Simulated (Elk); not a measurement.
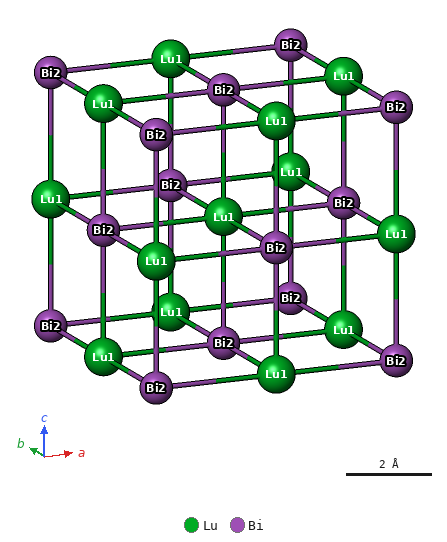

The structure as given in the input (ball-and-stick view of the cell 4 times as large as that of the calculation, set on its symmetry axes, seen slightly off an axis; atoms are numbered from 1 in the order of the input).

**LuBi: single-point calculation**

LuBi (Fm-3m, 2 atoms in the cell), computed with DFT, PBEsol, all-electron APW+lo, Dirac cores, scalar-relativistic bands; ground state, no spin polarisation (Elk 11.2.3 (patched build)).

The structure derives from a Materials Project entry.

Standard output:
```
┌─────────────────────────────────┐
│ Elk code version 11.2.3 started │
└─────────────────────────────────┘

Info(readinput): the functional depends on the density's gradient
 twice the muffin-tin radial points are taken where nrmtscf is not given

┌──────────────────┐
│ Current task : 0 │
└──────────────────┘

Info(findsymcrys): atomic basis shift (lattice) :
  0.5000000000      0.5000000000      0.5000000000
See GEOMETRY.OUT for new atomic positions

Warning(gndstate): core states of species 2 leak from the muffin-tin :   0.1087512771E-02

┌──────────────────┐
│ Elk code stopped │
└──────────────────┘
```

INFO.OUT (set-up, first and last loops):
```
┌─────────────────────────┐
│ Elk code version 11.2.3 │
└─────────────────────────┘

All units are atomic (Hartree, Bohr, etc.)

┌─────────────────────────────────────────────────┐
│ Ground-state run starting from atomic densities │
└─────────────────────────────────────────────────┘

Lattice vectors :
   0.000000000       5.861868058       5.861868058
   5.861868058       0.000000000       5.861868058
   5.861868058       5.861868058       0.000000000

Reciprocal lattice vectors :
 -0.5359371147      0.5359371147      0.5359371147
  0.5359371147     -0.5359371147      0.5359371147
  0.5359371147      0.5359371147     -0.5359371147

Unit cell volume      :    402.8451249
Brillouin zone volume :   0.6157458489

Muffin-tin inner radius fraction :   0.1000000000E-01

Nuclei treated as point charges

Species : 1 (Lu)
 parameters loaded from : Lu.in
 name : lutetium
 nuclear charge    :   -71.00000000
 electronic charge :    71.00000000
 atomic mass :    318945.3298
 muffin-tin radius :    2.710000000
 number of radial points in muffin-tin :   1049
 inner part over the whole radius :   0.9649714997E-02
 number on inner part of muffin-tin    :    757
 approximate nuclear radius :   0.9954169502E-04
 number of mesh points to nuclear radius :    406
 atomic positions (lattice), magnetic fields (Cartesian) :
  1 :   0.00000000  0.00000000  0.00000000    0.00000000  0.00000000  0.00000000

Species : 2 (Bi)
 parameters loaded from : Bi.in
 name : bismuth
 nuclear charge    :   -83.00000000
 electronic charge :    83.00000000
 atomic mass :    380947.9285
 muffin-tin radius :    2.710000000
 number of radial points in muffin-tin :   1049
 inner part over the whole radius :   0.9442059872E-02
 number on inner part of muffin-tin    :    757
 approximate nuclear radius :   0.1052171418E-03
 number of mesh points to nuclear radius :    413
 atomic positions (lattice), magnetic fields (Cartesian) :
  1 :   0.50000000  0.50000000  0.50000000    0.00000000  0.00000000  0.00000000

Total number of atoms per unit cell :    2
Total muffin-tin volume :    166.7348863
 ratio of muffin-tin to unit cell volume :   0.4138932705

Spin treatment :
 spin-unpolarised

Number of Bravais lattice symmetries :   48
Number of crystal symmetries         :   48
Crystal has inversion symmetry
Real symmetric eigensolver will be used

k-point grid :      8     8     8
k-point offset :    0.000000000       0.000000000       0.000000000
k-point set is reduced with full crystal symmetry group
Total number of k-points :       29

Muffin-tin radius times maximum |G+k| :    7.500000000
 using average radius
Maximum |G+k| for APW functions       :    2.767527675
Maximum (1/2)|G+k|²                   :    3.829604717
Maximum |G| for potential and density :    14.00000000
Constant for pseudocharge density :    9
 order of it for each species :   16  16
 order of it for pair densities of each species (exact exchange by exxq0 0: 17) :   11  11
Radial integration step length :    4

G-vector grid sizes :     40    40    40
Number of G-vectors :    18643

Maximum angular momentum used for
 APW functions            :    9
 outer part of muffin-tin :    7
 inner part of muffin-tin :    2

Total nuclear charge    :   -154.0000000
Total core charge       :    114.0000000
Total valence charge    :    40.00000000
Total excess charge     :    0.000000000
Total electronic charge :    154.0000000

Effective Wigner radius, rₛ :   0.8547575142

Number of empty states         :     10
Total number of valence states :     31
Total number of core states    :    114

Third-order local-orbitals added for an l without core states : T
Total number of local-orbitals :     49

Exchange-correlation functional :     22     0     0
 PBEsol, Phys. Rev. Lett. 100, 136406 (2008)
 gradient requirement :    1
 generalised gradient approximation (GGA)

Smearing type :    3
 Fermi-Dirac
Smearing width :   0.2000000000E-02
Effective electronic temperature (K) :    631.5500496

Mixing type :    3
 Broyden mixing, J. Phys. A: Math. Gen. 17, L317 (1984)

Kohn-Sham potential initialised from atomic data

┌──────────────────────────────┐
│ Self-consistent loop started │
└──────────────────────────────┘

┌─────────────────┐
│ Loop number : 1 │
└─────────────────┘

Energies :
 Fermi                       :     0.13476036240631
 sum of occupied eigenvalues :     -22295.542274715
 electron kinetic            :      41480.052892570
 core electron kinetic       :      40843.814486191
 Coulomb                     :     -76942.528970717
 Coulomb potential           :     -62862.853328692
 nuclear-nuclear             :     -2880.5235658172
 electron-nuclear            :     -85310.221140579
 Hartree                     :      11248.215735679
 Madelung                    :     -45511.102306371
 xc potential                :     -912.74183859344
 exchange                    :     -680.05524001385
 correlation                 :     -10.489978488511
 electron entropic           :    -0.12659145292725E-03
 total energy                :     -36153.021423241

Charges :
 core                        :    114.0000000
 valence                     :    40.00000000
 interstitial                :    3.752356753
 muffin-tins (core leakage)
  species : 1 (Lu)
   atom 1                    :    68.81247773     (  0.2293367629E-06)
  species : 2 (Bi)
   atom 1                    :    81.43516552     (  0.1126864228E-02)
 total in muffin-tins        :    150.2476432
 total calculated charge     :    153.9983358
 total charge                :    154.0000000
 error                       :   0.1664159555E-02

[... loops left out ...]

┌──────────────────┐
│ Loop number : 16 │
└──────────────────┘

Energies :
 Fermi                       :     0.24613787873965
 sum of occupied eigenvalues :     -22283.226702300
 electron kinetic            :      41485.292579267
 core electron kinetic       :      40844.803337712
 Coulomb                     :     -76947.070102614
 Coulomb potential           :     -62858.610606191
 nuclear-nuclear             :     -2880.5235658172
 electron-nuclear            :     -85323.633214578
 Hartree                     :      11257.086677781
 Madelung                    :     -45517.764799518
 xc potential                :     -909.90867537595
 exchange                    :     -680.30035097324
 correlation                 :     -10.494021367734
 electron entropic           :    -0.16542322396031E-03
 total energy                :     -36152.572061111

Charges :
 core                        :    114.0000000
 valence                     :    40.00000000
 interstitial                :    3.725120604
 muffin-tins (core leakage)
  species : 1 (Lu)
   atom 1                    :    68.97003390     (  0.1705082369E-06)
  species : 2 (Bi)
   atom 1                    :    81.30484550     (  0.1087512771E-02)
 total in muffin-tins        :    150.2748794
 total calculated charge     :    153.9984113
 total charge                :    154.0000000
 error                       :   0.1588653318E-02

┌──────────────────────────────┐
│ Self-consistent loop stopped │
└──────────────────────────────┘

Warning : core states of species 2 leak from the muffin-tin :   0.1087512771E-02

Wrote STATE.OUT
```

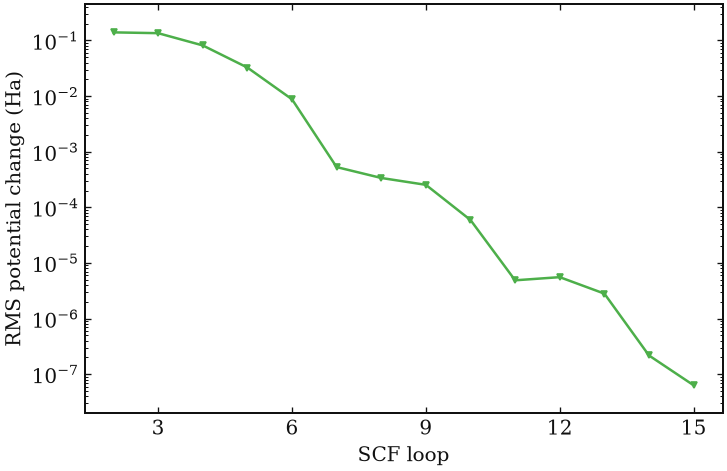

Convergence of the self-consistent field: RMS potential change against the SCF loop. The residual falls almost steadily, with no more than small rises.

This output came from the following input.

Input (elk.in):
```
tasks
  0

xctype
  22

rgkmax
  7.5

gmaxvr
  14.0

lmaxapw
  9

lmaxo
  7

lmaxi
  2

nrmtscf
  1.5

lradstp
  4

nempty
  5

epspot
  1e-06

epsengy
  0.0001

maxscl
  150

swidth
  0.002

sppath
  './'

avec
  0.00000000000 5.86186805816 5.86186805816
  5.86186805816 0.00000000000 5.86186805816
  5.86186805816 5.86186805816 0.00000000000

atoms
  2
  'Lu.in'
  1
  0.500000000000 0.500000000000 0.500000000000   0.000 0.000 0.000
  'Bi.in'
  1
  0.000000000000 0.000000000000 0.000000000000   0.000 0.000 0.000

ngridk
  8 8 8
```

Launched with:
```bash
OMP_NUM_THREADS=1 elk
```

Results in brief:

| quantity | value |
| --- | --- |
| outcome | converged |
| space group (tolerance 0.01 Å) | Fm-3m (225) |
| total energy | −36152.572061 hartree |
| Fermi energy | 0.246138 hartree |
| hardware | 1 thread of Arm Neoverse V1, 112 GiB of memory available, shared host |
| wall time | 18 s |
| peak memory | 0.08 GiB |

Notes:

Warnings of the run: core states of species 2 leak from the muffin-tin. Spin–orbit coupling is left out, which matters for Bi.
